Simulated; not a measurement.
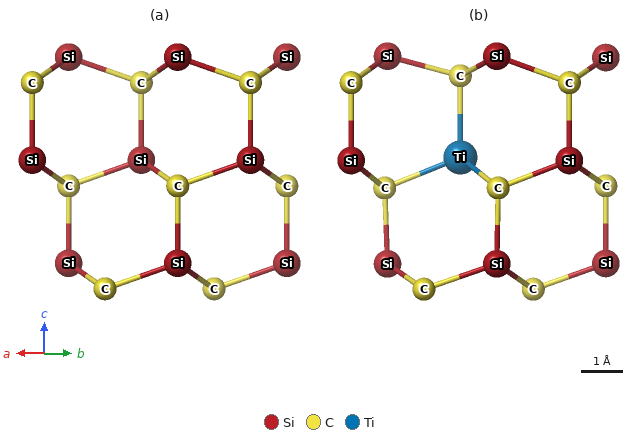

Left: perfect SiC. Right: the same region with one point defect, after relaxing the atoms in a supercell of 32 sites. The picture is a ball-and-stick view of the atoms within 4.6 Å of one point, in a slice 4.2 Å thick across the line of sight, seen along [110].

The calculation used DFT PBEsol, scalar-relativistic, plane waves, PAW. Set-up: plane-wave cutoff 420 eV; k-point mesh 2 × 2 × 2; occupations gaussian; smearing width 0.01 eV; collinear spin. The cell is small and the k-mesh coarse, so the numbers are rough. A uniform background neutralises the charged cell. The axes drawn are those of the host's conventional cell.

> What kind of defect was made?

A silicon atom is replaced by titanium.

The charge state of the cell is −1.

> What does the relaxation do around it?

In the host the Si atom has 4 C at 1.89 Å; the Ti atom ends with 4 C at 1.99 to 2.00 Å. Of the host's atoms, a carbon atom moves furthest from its site, by 0.18 Å. The Ti atom itself moves about 0.07 Å from where it was put, the exact value depending on how a shift of the host is counted.

Wall time of the runs with 32 atoms in the input, where recorded: PBEsol single point, 4.1 s; PBEsol relaxation, 2.1 min. They ran on 4 threads of Intel Xeon at 2.5 GHz (Skylake/Cascade Lake). The times give a sense of scale, and aren't a controlled comparison. The machines were shared, and the program was a development build.
